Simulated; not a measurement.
## Run report: AlAs, Wannier-function calculation

AlAs (F-43m, 2 atoms in the cell), computed with DFT, PBE, plane waves, PAW, no spin polarisation.

The structure derives from an entry of the Crystallography Open Database. The geometry comes from this level: r2SCAN. It belongs to a series of runs on one base structure; here: no frozen window. Figures and captions count atoms from 1; the log counts them from 0 in places.

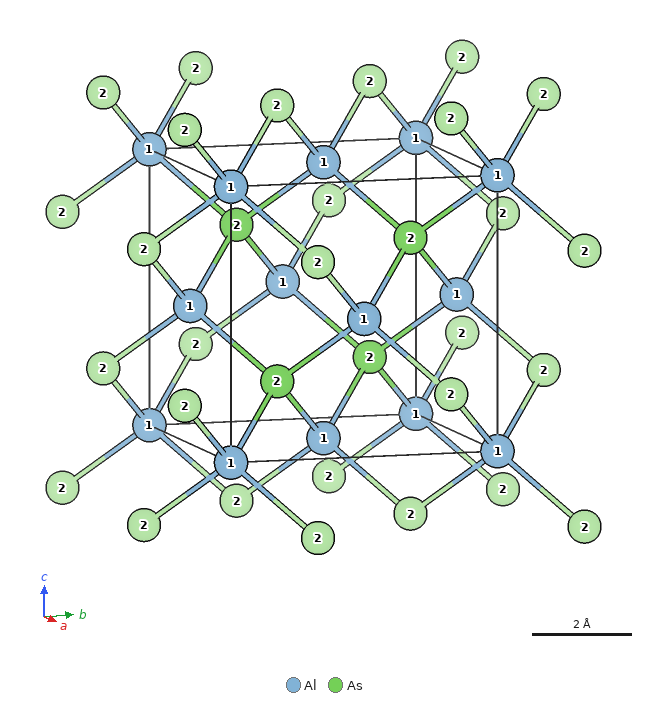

**Figure 1.** The structure (ball-and-stick view of the cell 4 times as large as that of the calculation, set on its symmetry axes, seen slightly off an axis; neighbours outside the cell are drawn fainter; atoms are numbered from 1 in the order of the input). An atom can appear more than once, as a periodic image.

Key numbers

| quantity | value |
| --- | --- |
| outcome | converged |
| space group (tolerance 0.01 Å) | F-43m (216) |
| electrons treated | 18 |
| free energy | −5394.5970 eV |
| total spread of the Wannier functions | 18.216 Å² |
| Fermi energy | 6.274 eV |
| gap on the k-point mesh | 1.46 eV |
| hardware | 4 threads of Arm Neoverse V2, 24 GiB of memory available, shared host |
| wall time | 1.7 s (CPU time 5.3 s) |
| peak memory | 0.32 GiB |

Notes

Settings chosen away from the usual ones: no frozen window.

Input
```yaml
crystal:
  lattice:
    - [0.0, 2.8389251754, 2.8389251754]
    - [2.8389251754, 0.0, 2.8389251754]
    - [2.8389251754, 2.8389251754, 0.0]
  atoms:
    - { symbol: Al, position: [0.0, 0.0, 0.0] }
    - { symbol: As, position: [0.25, 0.25, 0.25] }
kpoints:
  mp_grid: { grid: [6, 6, 6] }
  band_path:
    path:
      - [[0.0, 0.0, 0.0], [-0.5, -0.5, -6.461367660378e-34], [-0.375, -0.375, 0.25]]
      - [[-0.375, 3.754512705211e-19, 0.375], [0.0, 0.0, 0.0], [2.503008470141e-19, 2.503008470141e-19, 0.5], [-0.5, -0.25, 0.25], [-0.5, -0.5, -6.461367660378e-34]]
    npoints: 10
hamiltonian:
  xc: pbe
scf:
  occupations: { method: fixed }
  n_extra_bands: 6
output:
  forces: false
  stress: false
  eigenvalues: true
  wannier:
    kmesh: [6, 6, 6]
    projections: [{ species: Al, l: s, shell: 3 }, { species: As, l: p, shell: 4 }]
    minimise: true
    write_hr: true
    conv_tol: 1.0e-08
    max_iter: 1000
    disentanglement: { window: [-2.23, 10.96] }
  write_density: true
  write_potential: true
  elf: true
  volumetric_format: npy
```

File wannier.win
```
! dft wannier90 interface
! projections by site (counted from 0) and shell: 0 3S, 1 4P
! states of the run's bands (counted from 1): 1-13
num_bands = 13
num_wann  = 4
num_iter  = 2000
conv_tol = 1e-8
conv_window = 5
dis_win_min = -2.23
dis_win_max = 10.96
dis_num_iter = 10000
guiding_centres = true
write_hr = true

begin unit_cell_cart
Ang
                      0.0             2.8389251754             2.8389251754
             2.8389251754                      0.0             2.8389251754
             2.8389251754             2.8389251754                      0.0
end unit_cell_cart

begin atoms_frac
Al                       0.0                      0.0                      0.0
As                      0.25                     0.25                     0.25
end atoms_frac

mp_grid = 6 6 6
```

Launch command:
```bash
dft run input.yaml --threads 4 --pin off --max-ram 3686MiB --backend cpu --events-out ev --progress --plain --runs-dir out
```

The program's output
```
scf.n_extra_bands = 6 over 9 filled bands (N_el = 18.0): the run solves 15 bands
Engine: dft, aarch64-unknown-linux-gnu
Pseudopotentials: kind: paw
Pseudopotential: Al, paw, valence charge 3, recommended cutoff 420 eV (normal), Al.paw
Pseudopotential: As, paw, valence charge 15, recommended cutoff 420 eV (normal), As.paw
Functional definition: PBE
  parameter kappa = 0.804
  parameter beta = 0.06672455060314922
  exchange = pbe_x(kappa = kappa, mu = beta*pi^2/3)
  correlation = pbe_c(beta = beta)
Crystal: 2 atoms, lattice volume = 45.761 Å³
Basis set: ecut = 420 eV, 893 PW (Γ)
Bands: 15, of which v1, the nominal top of the filled ones, is band 9 counted from 1 (8 counted from 0)
Symmetry: 24 space group operations
Space group: F-43m (ITA 216), of the structure as read, at distance tolerance 3.6e-5 Å
k-points: 16 of 216 (time reversal used)
Non-local potential: Al, projectors of the file, l = 0: 2, l = 1: 2, l = 2: 1
Non-local potential: As, projectors of the file, l = 0: 2, l = 1: 2, l = 2: 3, l = 3: 1
PAW form: soft (Blöchl's): semilocal exchange-correlation on the pseudo side does not see the compensation charge
PAW one-centre angular grid: Al, 110 points (default); XC on 64 Gauss nodes
PAW one-centre angular grid: As, 590 points (default); XC on 64 Gauss nodes
Initial density: superposition of atomic densities (neutral atoms: chi_scale 0, normalization atom), corrected by the library's trained network
Initial wavefunctions: pseudopotential atomic-orbital guess
Functional: x = pbe(κ = 0.804, μ = 0.2195149727645171), c = pbe(β = 0.06672455060314922)
SCF iter   1: F=—  HF=-5394.597662 eV  |F-HF|=—  |Δ(HF+E_count)|=         —  Δρ=1.45e-3  dr2=1.75e-3  ethr=1.77e-3  ⟨swp⟩=4.6  Hψ=1164  notcnv=0  defer=58
preconditioner: auto → none  [insulator: Δε(μ)=1.435 eV  Ē_g=11.384 eV  n_scr=14 (ndim 8)  ℏωp=15.5 eV  f_vac=0.006  ε∞_Penn≈2.9]
SCF iter   2: F=—  HF=-5394.596966 eV  |F-HF|=—  |Δ(HF+E_count)|=   6.95e-4  Δρ=4.49e-4  dr2=8.84e-5  ethr=9.71e-6  ⟨swp⟩=2.1  Hψ=432  notcnv=0  defer=59
SCF iter   3: F=—  HF=-5394.597005 eV  |F-HF|=—  |Δ(HF+E_count)|=   3.89e-5  Δρ=1.78e-4  dr2=9.14e-6  ethr=4.91e-7  ⟨swp⟩=2.2  Hψ=277  notcnv=0  defer=45
SCF iter   4: F=—  HF=-5394.597015 eV  |F-HF|=—  |Δ(HF+E_count)|=   1.00e-5  Δρ=2.64e-5  dr2=3.44e-7  ethr=5.08e-8  ⟨swp⟩=2.4  Hψ=348  notcnv=0  defer=62
iter 5 did not close the SCF: its close was put off for the readings that it lacked (scf_convergence_deferred on its scf_iter line)
SCF iter   5: F=-5394.597015 eV  HF=-5394.597015 eV  |F-HF|=3.50e-8  |Δ(HF+E_count)|=   2.15e-7  Δρ=1.09e-5  dr2=2.89e-8  ethr=1.91e-9  ⟨swp⟩=2.0  Hψ=359  notcnv=0  defer=60
SCF iter   6: F=-5394.597015 eV  HF=-5394.597015 eV  |F-HF|=5.57e-10  |Δ(HF+E_count)|=   4.10e-8  Δρ=1.16e-6  dr2=4.18e-10  ethr=1.61e-10  ⟨swp⟩=5.4  Hψ=1195  notcnv=0
SCF 1 converged in 6 iterations: F = -5394.597015 eV  dr2 = 4.18e-10
  greatest PAW one-centre occupation: 0.999 electrons in one spin orbital (limit 2), on the As atom at site 1 (counted from 0), in its partial waves of l = 2
```

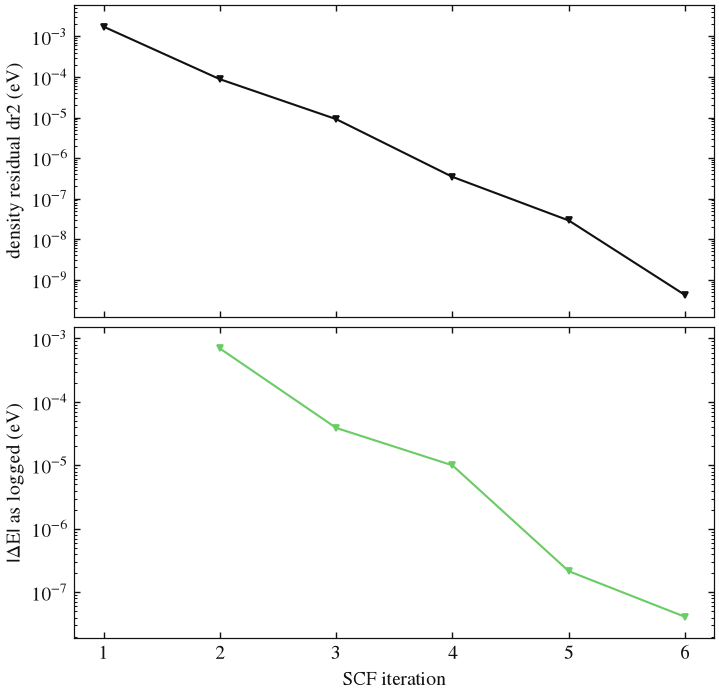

**Figure 2.** Convergence of the self-consistent field: density residual dr2 and size of the energy change against the SCF iteration. The residual falls at every step.

```
NSCF: frozen V_eff on 62 k-points
NSCF: frozen V_eff on 19 k-points
the Wannier pass solved 19 of the 216 points of its mesh, and has the states at the others by symmetry: states obtained by the crystal's operations at points that were solved too leave a residual of 2.81e-13 eV (read by the count's bands and the next), within 6.67e-6 eV
NSCF: frozen V_eff on 19 k-points
the Wannier pass solved 19 of the 216 points of its mesh, and has the states at the others by symmetry: states obtained by the crystal's operations at points that were solved too leave a residual of 1.99e-13 eV (read by the count's bands and the next), within 6.67e-6 eV
SCF converged after 6 iterations
Free energy (F): -5394.597015 eV
Harris-Foulkes:  -5394.597015 eV  (|F-HF|=5.57e-10)
Internal energy: -5394.597015 eV  (E = F + TS)
E sigma→0 (E₀):  -5394.597015 eV
Fermi energy:    6.273826 eV
--- Per-component energies (eV) ---
  E_band       = -267.754795
  E_kinetic    = 126.598846
  E_local      = -2120.745371  (includes V_loc(G=0)·N_el)
  E_nonlocal   = -659.970004
  E_hartree    = 1133.563499
  E_xc         = -118.998811
  E_vxc        = -108.310610  (∫ρ·V_xc dr)
  E_paw        = -2303.082439  (= ΣΔE_a)
  E_vpaw       = 227.545908  (= ΣTr[D̂ρ^β])
  E_aug_tail   = 0.000006  (compensation charges beyond the density's cutoff)
  E_ewald      = -1451.962742
  E_smearing   = -0.000000  (= −TS)
  E_closure    = -0.000000  (closes the sum)
  Σ components = -5394.597015   (vs F -5394.597015, Δ=0.00e0)
--- Band table (eV; the first three rows and the last of 16) ---
  k-point 0: bands = ["-28.0884", "-28.0884", "-28.0884", "-28.0781", "-28.0781", "-5.5395", "6.2738", "6.2738", "6.2738", "8.2557", "10.5579", "10.5579", "10.5579", "15.1140", "15.2802"]
  k-point 1: bands = ["-28.0883", "-28.0882", "-28.0882", "-28.0781", "-28.0781", "-5.2748", "4.1863", "6.0143", "6.0143", "9.0550", "10.9899", "10.9899", "11.4325", "14.5035", "14.5035"]
  k-point 2: bands = ["-28.0882", "-28.0877", "-28.0877", "-28.0780", "-28.0780", "-4.6066", "1.8162", "5.6183", "5.6183", "8.6121", "11.1328", "11.1328", "13.7330", "15.3053", "15.3053"]
  k-point 15: bands = ["-28.0885", "-28.0872", "-28.0866", "-28.0784", "-28.0775", "-3.5805", "1.1170", "3.3759", "3.6212", "9.4491", "10.3779", "13.3640", "14.0688", "16.7898", "18.5729"]
Wannier search: line search 1 of at most 1000: gauge-dependent spread (as the search counts it) 2.4073308 Å², largest recent change 2.5e-1 Å² and fall left 2.0e-3 Å² against conv_tol 1.0e-8 Å², 0 stops escaped
```

File rho_z.tsv
```
# z_ang	rho[e/angstrom^3]
# format = dft-planar-average/11
# lattice	0.000000000	2.838925175	2.838925175
# lattice	2.838925175	0.000000000	2.838925175
# lattice	2.838925175	2.838925175	0.000000000
# sites	2
# site	13	0.000000000	0.000000000	0.000000000
# site	33	1.419462588	1.419462588	1.419462588
0.000000	2.180398e-1
0.148698	2.731034e-1
0.297396	3.642747e-1
0.446094	5.214841e-1
0.594792	7.616913e-1
0.743490	1.046927e0
0.892188	1.269220e0
1.040886	1.310811e0
1.189584	1.142417e0
1.338282	8.514468e-1
1.486980	5.654830e-1
1.635678	3.610265e-1
1.784376	2.429813e-1
1.933074	1.812721e-1
2.081772	1.471984e-1
2.230470	1.251290e-1
2.379168	1.094422e-1
2.527866	9.884007e-2
2.676564	9.262409e-2
2.825262	8.998195e-2
2.973960	9.030064e-2
3.122658	9.327875e-2
3.271356	9.935038e-2
3.420054	1.097392e-1
3.568752	1.259765e-1
3.717450	1.491205e-1
3.866148	1.793282e-1
```

File v_z.tsv
```
# z_ang	v_es[eV]	v_tot[eV]
# format = dft-planar-average/11
# xc	pbe
# density_cutoff_ev	1680
# datasets	Al=:simpson_from_first_knot:soft	As=:simpson_from_first_knot:soft
# lattice	0.000000000	2.838925175	2.838925175
# lattice	2.838925175	0.000000000	2.838925175
# lattice	2.838925175	2.838925175	0.000000000
# sites	2
# site	13	0.000000000	0.000000000	0.000000000
# site	33	1.419462588	1.419462588	1.419462588
0.000000	2.160814e0	-8.145949e0
0.148698	1.391586e0	-9.285282e0
0.297396	9.641150e-1	-9.980626e0
0.446094	1.002406e0	-1.008869e1
0.594792	1.489942e0	-9.614857e0
0.743490	2.317706e0	-8.711515e0
0.892188	3.287258e0	-7.630290e0
1.040886	4.144206e0	-6.609905e0
1.189584	4.699046e0	-5.786103e0
1.338282	4.960356e0	-5.140347e0
1.486980	5.121647e0	-4.491222e0
1.635678	5.417500e0	-3.646321e0
1.784376	6.006720e0	-2.519093e0
1.933074	6.894748e0	-1.138413e0
2.081772	7.876722e0	2.733430e-1
2.230470	8.638807e0	1.387926e0
2.379168	9.002079e0	2.018224e0
2.527866	9.025334e0	2.200897e0
2.676564	8.784781e0	2.018929e0
2.825262	8.271319e0	1.465742e0
2.973960	7.486071e0	5.430883e-1
3.122658	6.530423e0	-6.018051e-1
3.271356	5.594085e0	-1.842736e0
3.420054	4.822023e0	-3.140734e0
3.568752	4.226595e0	-4.384331e0
3.717450	3.687501e0	-5.553908e0
3.866148	3.005856e0	-6.814904e0
```

File wannier.spreads.toml
```
omega_i_ang2 = 15.875263586773372
omega_d_ang2 = 0.33045247863726535
omega_od_ang2 = 2.009912564633915
omega_total_ang2 = 18.215628630044552
least_projectability = 0.23570403509328378
b_vectors_match_mmn = true
n_iter = 58
converged = true
rejected_fitted_steps = 0
dis_converged = true
dis_n_iter = 75
dis_n_moved = 0

[[wannier]]
r = [1.401316729233655, 1.4508170399584546, 1.4375876145578264]
spread = 3.6094205302648525

[[wannier]]
r = [1.4013555786536998, 1.4012832006898925, 1.3881125476768057]
spread = 3.609422863743619

[[wannier]]
r = [1.4507975564584037, 1.4013856705740215, 1.437588881119254]
spread = 3.609488725965239

[[wannier]]
r = [-0.00031089715282140324, -0.0003098240428145804, 0.0003099852532948988]
spread = 7.387296510070897

[[curvature_check]]
after_line_search = 10
omega_tilde_before_ang2 = 2.4028906599961806
krylov_steps = 65
lowest_ritz_value_ang2 = -0.16720276407286505
residual_ang2 = 1.046105854958063e-19
settled = true
first_negative_step = 3
curvature_along_ang2 = -0.10344296237835418
angle_rad = 1.2930139961946086
omega_tilde_after_ang2 = 2.3616014803352092
outcome = "escaped"

[[curvature_check]]
after_line_search = 58
omega_tilde_before_ang2 = 2.3403650432711807
krylov_steps = 34
lowest_ritz_value_ang2 = 0.007421091449473509
residual_ang2 = 7.993508421877515e-11
settled = true
outcome = "no-negative-curvature"
```

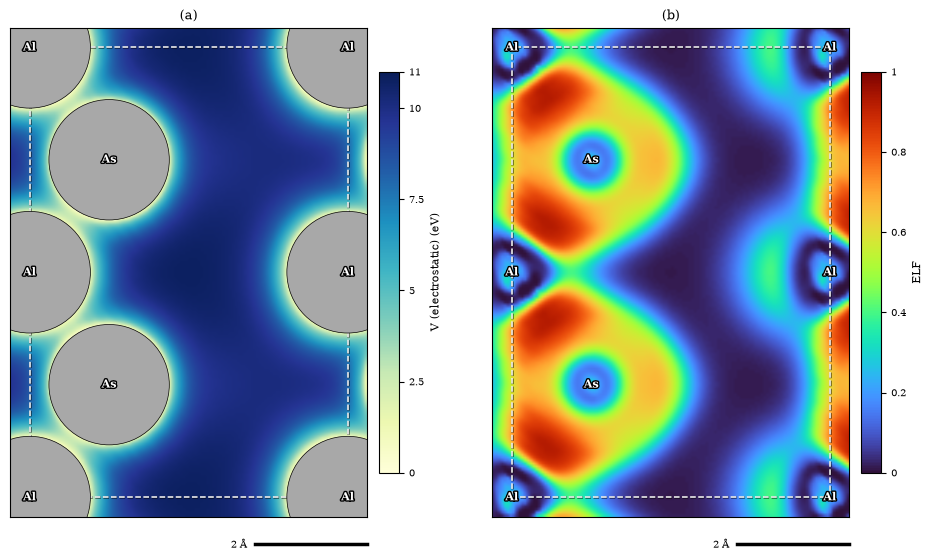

**Figure 3.** (a) electrostatic potential energy of an electron; (b) electron localisation function on the (011) plane of the conventional cell. Grey discs, where drawn, cover atomic cores. Atoms in the plane: Al and As. Outside the cores the potential energy rises away from the atoms and is highest about 2.4 Å from the nearest atoms; outside the discs it spans about 11 eV, and its zero is arbitrary. In a PAW calculation such maps are meaningful between the atoms, not at the nuclei.

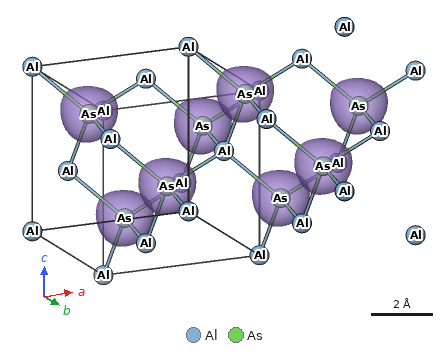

**Figure 4.** Isosurface of the valence pseudo-density at 0.6 e/Å³ (purple), seen at an oblique angle. Sticks mark near contacts. The outline is the cell set on symmetry axes. At this value the density breaks into separate islands; it holds about 65 % of the electrons treated as valence. It is pinched off along the Al–As (2.46 Å) contacts. On the grid the lowest density along these lines, outside the cores, is 0.36 e/Å³ (Al–As, 2.46 Å).
